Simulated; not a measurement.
**MoTe$_{2}$: a failed or faulty run and its cure**

System: MoTe$_{2}$ (slab, 12 atoms in the cell).
Method of run A: DFT, PBE, plane waves, PAW.

The structure derives from a Materials Project entry. Text and figures count atoms from 1; the logs count them from 0 in places.

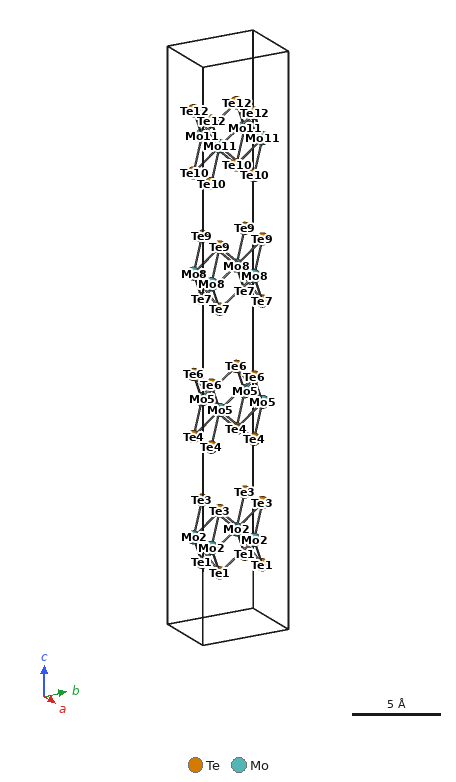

The structure (ball-and-stick view of the 2 × 2 repeat of the cell, with the vacuum cut short, seen slightly off an axis; atoms are numbered from 1 in the order of the input).

Input file, run A:
```yaml
crystal:
  lattice:
    - [3.5566632462, 0.0, 0.0]
    - [-1.7783316231, 3.0801607239, 0.0]
    - [0.0, 0.0, 41.6135277416]
  atoms:
    - { symbol: Te, position: [0.3333333333, 0.6666666667, 0.1802298533] }
    - { symbol: Mo, position: [0.6666666667, 0.3333333333, 0.2236785658] }
    - { symbol: Te, position: [0.3333333333, 0.6666666667, 0.2671272782] }
    - { symbol: Te, position: [0.6666666667, 0.3333333333, 0.3644441428] }
    - { symbol: Mo, position: [0.3333333333, 0.6666666667, 0.4078928553] }
    - { symbol: Te, position: [0.6666666667, 0.3333333333, 0.4513415677] }
    - { symbol: Te, position: [0.3333333333, 0.6666666667, 0.5486584323] }
    - { symbol: Mo, position: [0.6666666667, 0.3333333333, 0.5921071447] }
    - { symbol: Te, position: [0.3333333333, 0.6666666667, 0.6355558572] }
    - { symbol: Te, position: [0.6666666667, 0.3333333333, 0.7328727218] }
    - { symbol: Mo, position: [0.3333333333, 0.6666666667, 0.7763214342] }
    - { symbol: Te, position: [0.6666666667, 0.3333333333, 0.8197701467] }
basis:
  ecutwfc: 420
kpoints:
  mp_grid: { grid: [9, 9, 1] }
hamiltonian:
  xc: pbe
scf:
  occupations: { method: gaussian, width: 0.05 }
  max_iter: 80
output:
  forces: true
  eigenvalues: true
efield:
  axis: 3
  dipole_correction: true
  ramp_width: 0.04
magnetization:
  spin_polarized: many
```

Command:
```bash
dft run input.yaml --threads 4 --pin off --max-ram 8192MiB --backend cpu --events-out ev --progress --plain --runs-dir out
```

Hardware: 4 threads of Intel Xeon (Sapphire Rapids), 192 GiB of memory available, shared host.

Output (run A):
```
Error: YAML parse error: error: line 36 column 19: invalid boolean (strict mode expects true/false)
  --> <input>:36:19
   |
34 |   ramp_width: 0.04
35 | magnetization:
36 |   spin_polarized: many
   |                   ^ invalid boolean (strict mode expects true/false)
```

### What should be changed in this input?

A setting was made wrong on purpose: a value of the wrong type (`magnetization.spin_polarized`). The program refused the input: “YAML parse error: error: line 36 column 19: invalid boolean (strict mode expects true/false) --> <input>:36:19 | 34 | ramp_width: 0.04 35 | magnetization: 36 | spin_polarized: many | ^ invalid boolean (strict mode expects true/false)”

A run of the same system that converges differs from this input as follows (lines with − go, lines with + come):
```diff
-  max_iter: 80
+  stress: true
-magnetization:
-  spin_polarized: many
```

Output, shortened to warnings, some set-up lines, iterations and results (run B):
```
Basis set: ecut = 420 eV, 8785 PW (Γ), exchange–correlation on 48×48×576 points (8 copies of the dense FFT grid, shifted against one another)
Symmetry: 6 space group operations
k-points: 12 of 81 (time reversal used)
Initial density: superposition of atomic densities (neutral atoms: chi_scale 0, normalization atom), corrected by the library's trained network
[...]
SCF iter   1: F=—  HF=-75666.941388 eV  |F-HF|=—  |Δ(HF+E_count)|=         —  Δρ=3.86e-3  dr2=1.09e-1  ethr=1.77e-3  p=0.000 e·Å  D=1.34e-13 V/Å  ΔV_dip=-0.00 eV  …
SCF iter   2: F=—  HF=-75666.947912 eV  |F-HF|=—  |Δ(HF+E_count)|=   6.52e-3  Δρ=2.23e-3  dr2=2.40e-2  ethr=5.91e-5  p=0.000 e·Å  D=1.64e-5 V/Å  ΔV_dip=-0.00 eV  …
SCF iter   3: F=—  HF=-75666.951460 eV  |F-HF|=—  |Δ(HF+E_count)|=   3.55e-3  Δρ=1.32e-3  dr2=6.40e-3  ethr=1.30e-5  p=-0.000 e·Å  D=-1.75e-6 V/Å  ΔV_dip=0.00 eV  …
SCF iter   4: F=—  HF=-75666.954053 eV  |F-HF|=—  |Δ(HF+E_count)|=   2.59e-3  Δρ=7.36e-4  dr2=5.20e-3  ethr=3.48e-6  p=0.000 e·Å  D=2.94e-6 V/Å  ΔV_dip=-0.00 eV  …
SCF iter   5: F=—  HF=-75666.954156 eV  |F-HF|=—  |Δ(HF+E_count)|=   1.03e-4  Δρ=1.44e-4  dr2=1.63e-4  ethr=2.82e-6  p=-0.000 e·Å  D=-1.15e-6 V/Å  ΔV_dip=0.00 eV  …
SCF iter   6: F=—  HF=-75666.954189 eV  |F-HF|=—  |Δ(HF+E_count)|=   3.28e-5  Δρ=5.99e-5  dr2=4.80e-5  ethr=8.88e-8  p=0.000 e·Å  D=1.85e-6 V/Å  ΔV_dip=-0.00 eV  …
SCF iter   7: F=—  HF=-75666.954376 eV  |F-HF|=—  |Δ(HF+E_count)|=   1.87e-4  Δρ=2.78e-5  dr2=1.22e-5  ethr=2.61e-8  p=-0.000 e·Å  D=-3.17e-6 V/Å  ΔV_dip=0.00 eV  …
SCF iter   8: F=—  HF=-75666.954376 eV  |F-HF|=—  |Δ(HF+E_count)|=   3.46e-7  Δρ=1.42e-5  dr2=2.73e-6  ethr=6.66e-9  p=0.000 e·Å  D=4.86e-7 V/Å  ΔV_dip=-0.00 eV  …
SCF iter   9: F=—  HF=-75666.954376 eV  |F-HF|=—  |Δ(HF+E_count)|=   5.53e-7  Δρ=4.81e-6  dr2=4.03e-7  ethr=1.48e-9  p=0.000 e·Å  D=9.65e-7 V/Å  ΔV_dip=-0.00 eV  …
SCF iter  10: F=—  HF=-75666.954376 eV  |F-HF|=—  |Δ(HF+E_count)|=   1.16e-7  Δρ=2.57e-6  dr2=1.01e-7  ethr=5.43e-11  p=-0.000 e·Å  D=-5.09e-7 V/Å  ΔV_dip=0.00 eV  …
SCF iter  11: F=-75666.954376 eV  HF=-75666.954376 eV  |F-HF|=5.50e-9  |Δ(HF+E_count)|=   4.02e-8  Δρ=9.04e-7  dr2=8.59e-9  ethr=5.43e-11  p=0.000 e·Å  D=2.74e-8 V/Å  …
SCF 1 converged in 11 iterations: F = -75666.954376 eV  dr2 = 8.59e-9
SCF converged after 11 iterations
Free energy (F): -75666.954376 eV
Harris-Foulkes:  -75666.954376 eV  (|F-HF|=5.50e-9)
Internal energy: -75666.954376 eV  (E = F + TS)
E sigma→0 (E₀):  -75666.954376 eV
Fermi energy:    6.975792 eV
Dipole field:    D = -0.000000 V/Å  (p = -0.000001 e·Å, saw-weighted, corrected)
Work function:   Φ+ = 4.3200 eV   Φ− = 4.3200 eV
Levels:          The Fermi level and band energies are counted from a zero that moves with the ramp; work functions are not
--- Per-component energies (eV) ---
  E_band       = -3363.914753
  E_kinetic    = 3210.860671
  E_local      = -164643.825503  (includes V_loc(G=0)·N_el)
  E_nonlocal   = -1905.734011
  E_hartree    = 82672.166609
  E_xc         = -1727.982611
  E_vxc        = -1748.911585  (∫ρ·V_xc dr)
  E_paw        = -50107.617696  (= ΣΔE_a)
  E_vpaw       = -3620.620261  (= ΣTr[D̂ρ^β])
  E_aug_tail   = -0.001331  (compensation charges beyond the density's cutoff)
  E_efield     = 0.000000  (sawtooth field / dipole correction)
  E_vefield    = 0.000000  (∫n·V_field dr)
  E_ewald      = 56835.179496
  E_smearing   = -0.000000  (= −TS)
  E_closure    = -0.000000  (closes the sum)
  Σ components = -75666.954376   (vs F -75666.954376, Δ=0.00e0)
--- Forces (eV/Å), atoms counted from 1 ---
  atom   1  Te     0.00000000    -0.00000000     0.01041714
  atom   2  Mo    -0.00000000     0.00000000    -0.01230467
  atom   3  Te     0.00000000    -0.00000000     0.00192590
  atom   4  Te    -0.00000000     0.00000000    -0.00095885
  atom   5  Mo     0.00000000    -0.00000000    -0.00008919
  atom   6  Te    -0.00000000     0.00000000     0.00082450
  atom   7  Te     0.00000000    -0.00000000    -0.00082508
  atom   8  Mo    -0.00000000     0.00000000     0.00008816
  atom   9  Te     0.00000000    -0.00000000     0.00095950
  atom  10  Te    -0.00000000     0.00000000    -0.00192705
  atom  11  Mo     0.00000000    -0.00000000     0.01230565
  atom  12  Te    -0.00000000     0.00000000    -0.01041659
  max |Σ_I F_I| component: 5.87e-7 eV/Å
--- Stress (GPa, compression-positive) ---
       -0.016540       0.000000      -0.000000
        0.000000      -0.016540       0.000000
       -0.000000       0.000000      -0.008453
  P = ⅓ Tr σ = -0.0138 GPa (-0.138 kbar)
```

The two runs side by side:

| quantity | run A | run B |
| --- | --- | --- |
| outcome | refused | converged |
| free energy per atom (eV) | – | −6305.5795 |
| gap on the mesh (eV) | – | 1.04 |
| work function (eV) | – | 4.32 |
| largest force (eV/Å) | – | 0.012 |
| SCF iterations | – | 11 |
| irreducible k-points | – | 12 |
| plane waves at Γ | – | 8785 |
